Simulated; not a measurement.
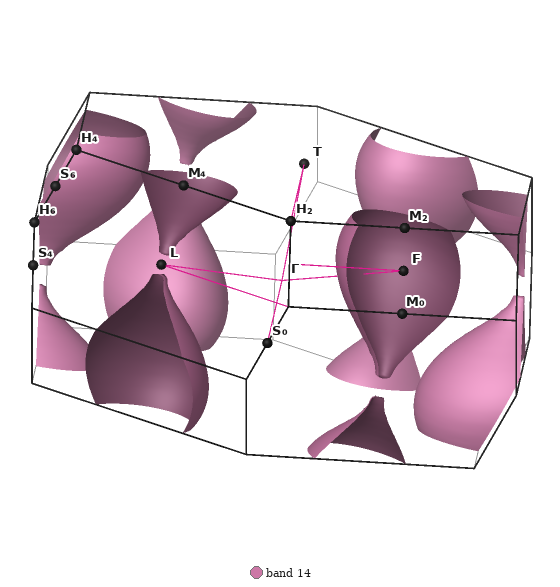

Constant-energy surfaces of Ba₂HN in space group R-3m, 0.30 eV above the conduction-band minimum (one colour a band).

Computed with DFT PBEsol, scalar-relativistic, plane waves, PAW; levels and slopes on a dense k mesh at the converged density. No spin polarisation. Mesh 18×18×18, interpolated with the band slopes. Cell and positions as given, without relaxation.

Masses come from a second pass at points close to the extrema; at the energies drawn a band may no longer be parabolic.

Q: Where are the valleys, how many are there, and what are their masses?

A: Band 14 forms the conduction edge. Within this energy: three equivalent minima at F, principal masses 0.68, 0.81 and 1.34 mₑ. Further from the edge, not drawn: one minimum at T, 0.56 eV above the edge, principal masses 0.26, 0.39 and 0.39 mₑ.

Q: And the gap?

A: The gap is indirect, 1.00 eV at this level of theory (semilocal functionals give gaps that are too small, and can reorder valleys that lie close). Another valley lies within 0.05 eV of an edge.

Spin-orbit coupling, left out here, can change the gap, its kind, the place of the band edges and the masses, since the compound holds Ba. The mesh is coarse (steps of 0.10 Å⁻¹).

The run behind this (4 atoms in its input) took 56 s (wall time) on one thread of Arm Neoverse V2, with a peak memory of 0.73 GiB. Launch command: `dft run input.yaml --threads 1 --pin off --max-ram 3072MiB --backend cpu --events-out ev --progress --plain --runs-dir out`. The host was shared with other jobs. The program was a development build.
